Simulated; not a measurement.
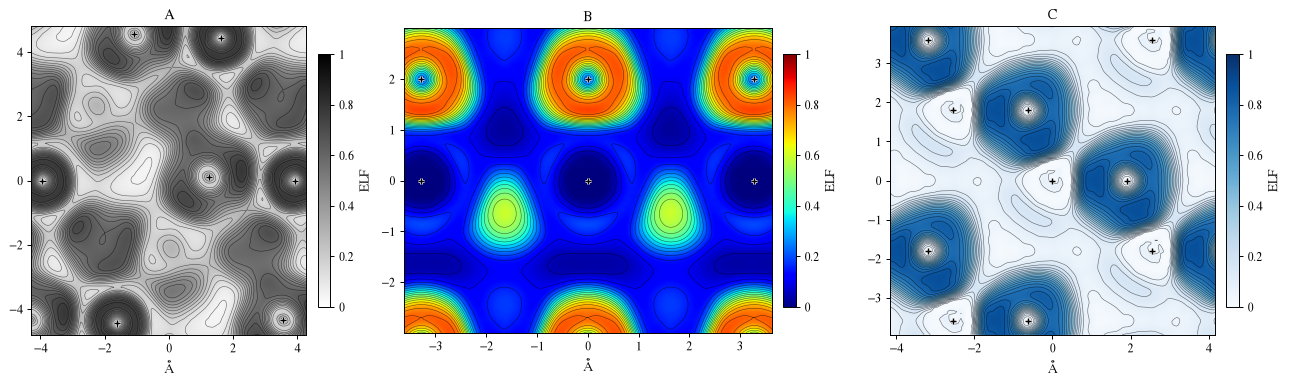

The electron localisation function of 3 systems, each on a plane through atoms (crosses mark nuclei in the plane).

Level of theory: DFT PBE, scalar-relativistic, plane waves, PAW.

System 1: ZnO, the (010) plane of the conventional cell. Space group P6₃mc; a structure from a database of computed crystals, not necessarily the ambient phase.

System 2: AlN, the (010) plane of the calculation cell. Space group F-43m; a structure from a database of computed crystals, not necessarily the ambient phase.

System 3: NbAs₂, the (110) plane of the conventional cell. Space group C2/m.

```
Nb As
1.0
     9.43507    0.00000    0.00030
     0.00000    3.41071    0.00000
    -3.86399    0.00000    6.85377
Nb As
4 8
Direct
  0.34316 0.00000 0.30417
  0.84316 0.50000 0.30417
  0.15684 0.50000 0.69583
  0.65684 0.00000 0.69583
  0.14145 0.50003 0.02852
  0.64145 0.00003 0.02852
  0.35855 0.00003 0.97148
  0.85855 0.50003 0.97148
  0.09482 0.99999 0.39318
  0.59482 0.49999 0.39318
  0.40518 0.49999 0.60682
  0.90518 0.99999 0.60682
```

**Which map belongs to which system?**

Panel A is system 3, NbAs₂: the plane holds Nb and As. Nb–As (2.69 Å): the ELF is about 0.55 at the midpoint. Panel B is system 1, ZnO: the plane holds Zn and O. Zn–O (2.01 Å): the ELF peaks at about 0.85 in the valence shell of O, 0.6 Å from its nucleus, and is about 0.25 at the midpoint (no localised pair shows between them). Panel C is system 2, AlN: the plane holds Al and N. Al–N (1.91 Å): the ELF peaks at about 0.90 in the valence shell of N, 0.8 Å from its nucleus, and is about 0.85 at the midpoint.

Wall time of the runs: PBE single point (32 atoms), 1.1 s on 4 threads; PBE cell relaxation (2 runs, 4 to 6 atoms), 13 s to 13 min each on 1 to 4 threads. They ran on various AMD EPYC and Arm Neoverse processors. Launch command of the longest: `dft run input.yaml --threads 1 --pin off --max-ram 2560MiB --backend cpu --events-out ev --progress --plain --runs-dir out`. Each time covers all that its run computed. The hosts were shared, so the times are rough. The program was a development build.
